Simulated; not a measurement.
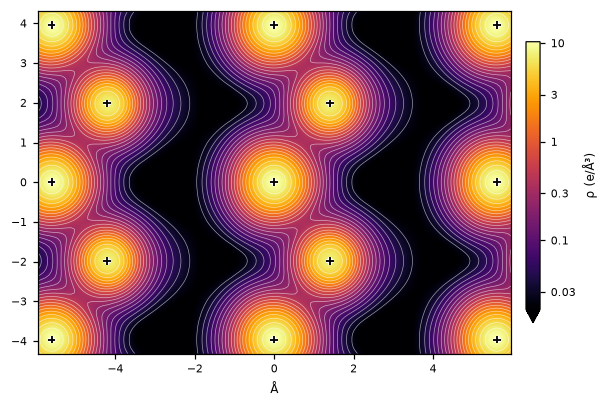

The valence pseudo-density on a plane through atoms (crosses mark nuclei in the plane).

These are results of DFT, HSE06, plane waves, PAW, not measurements.

Candidates:
A. H4BrN, a = 4.22 Å, b = 4.22 Å, c = 3.99 Å, α = 90.00°, β = 90.00°, γ = 90.00°. Space group P-42m; started from the measured structure prototype, which need not be the ambient phase; changed on purpose from its base cell (biaxial xy strain +6.0%).
B. PbO, a = 5.61 Å, b = 5.61 Å, c = 5.61 Å, α = 90.00°, β = 90.00°, γ = 90.00°. Space group F-43m; started from the zincblende prototype, which need not be the ambient phase.

Which candidate gave the map?

Candidate B: PbO on the (101) plane of the conventional cell, which holds Pb and O. Pb–O (2.43 Å): ρ is about 0.37 e/Å³ halfway.

Timing: of two timed runs behind this (inputs of 2 to 6 atoms), the shorter took 16 s of wall time and the longer 58 s, on 2 to 4 threads of Arm Neoverse V1 or Arm Neoverse V2. The hosts were shared, and the program was a development build.
